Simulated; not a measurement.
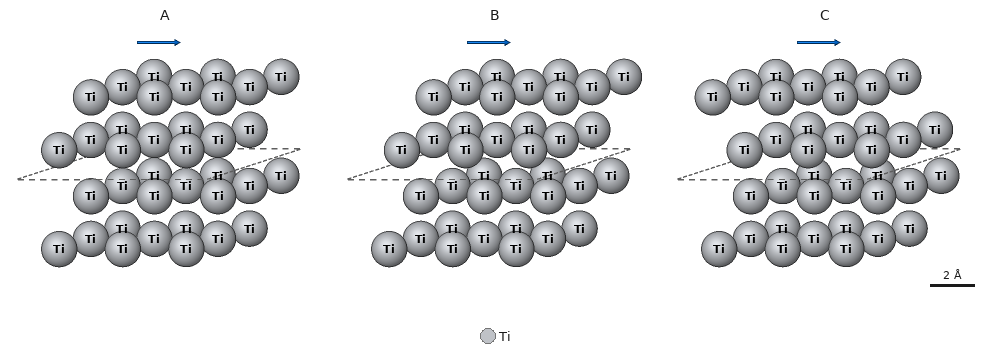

A scan of solid Ti (P6_3/mmc): the crystal above a cut along the (0 0 1) plane of the conventional cell (between a plane of Ti below and one of Ti above, 2.30 Å apart) is slid rigidly by fractions of an in-plane lattice vector 2.90 Å long (a generalised stacking fault). One cut stands in each cell, which starts 13.8 Å high; nothing is relaxed, and the dashed outline marks the cut, the arrow on top the direction of slip. A spheres-only model of the layers on both sides of the cut, seen from the side, nearly along the cut plane.

All numbers below come from an electronic-structure code, DFT PBEsol, scalar-relativistic, plane waves, PAW. Settings: plane-wave cutoff 420 eV; k-point mesh 23 × 23 × 5; occupations gaussian; smearing width 0.15 eV; no spin polarisation. Energies (free energies at the smearing named) are counted from the relaxed crystal.

### Order these geometries by energy, lowest first.

Lowest first: A (the slip 0.00, 0 mJ/m²), B (the slip 0.20, 234 mJ/m²), C (the slip 0.40, 567 mJ/m²). Over the whole scan: the curve starts and ends at zero, since a full lattice vector restores the crystal. Its highest computed point is 567 mJ/m² at slip 0.40 and 0.60. The points are too sparse to place its extrema closely. Relaxation across the fault would lower the values.

Cost: 5 of the runs behind this (PBEsol single point; inputs of 6 atoms) took 22 s to 2.9 min of wall time each (median 2.4 min), on 2 threads of Intel Xeon Platinum 8259CL (Skylake/Cascade Lake). Launch command: `dft run input.yaml --threads 2 --pin off --max-ram 5120MiB --backend cpu --events-out ev --progress --plain --runs-dir out`. The hosts were shared with other jobs. The program was a development build.
